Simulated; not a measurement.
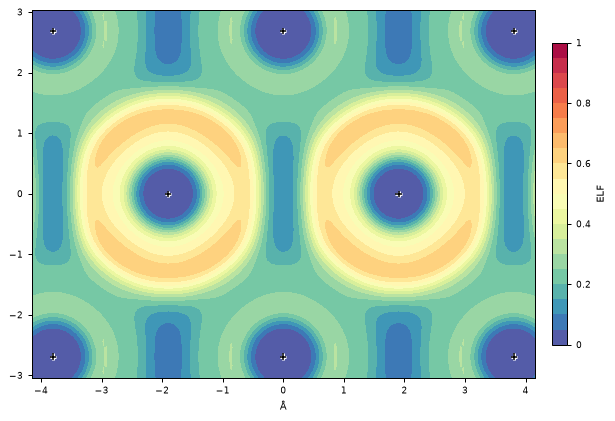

The electron localisation function on a plane through atoms (crosses mark nuclei in the plane).

The calculation used an electronic-structure code, DFT PBE, scalar-relativistic, plane waves, PAW.

Candidates:
A. InTe, a = 3.80 Å, b = 3.80 Å, c = 3.80 Å, α = 90.00°, β = 90.00°, γ = 90.00°. Space group Pm-3m; changed on purpose from its base cell (volume × 0.94); computed pressure about 3 GPa in this cell; computed without spin polarisation.
B. Zn, a = 3.93 Å, b = 3.93 Å, c = 3.93 Å, α = 90.00°, β = 90.00°, γ = 90.00°. Space group Fm-3m.
C. HgPd, a = 3.10 Å, b = 3.10 Å, c = 3.86 Å, α = 90.00°, β = 90.00°, γ = 90.00°. Space group P4/mmm; changed on purpose from its base cell (volume × 1.03, shape and atoms relaxed); computed pressure about −3 GPa in this cell.

**Which candidate gave the map?**

Candidate A: InTe on the (101̄) plane of the conventional cell, which holds In and Te. In–Te (3.29 Å): the ELF peaks at about 0.65 in the valence shell of Te, 1.3 Å from its nucleus, and drops to about 0.20 between the two atoms.

Wall times: PBE cell relaxation, 4.9 s on 2 threads of Arm Neoverse V1; PBE single point (2 atoms), 5.1 s on one thread of Arm Neoverse V2; PBE fixed-volume relaxation (2 atoms), 21 s on one thread of Arm Neoverse V2. The times give a sense of scale, and aren't a controlled comparison. The hosts were shared, and the program was a development build.
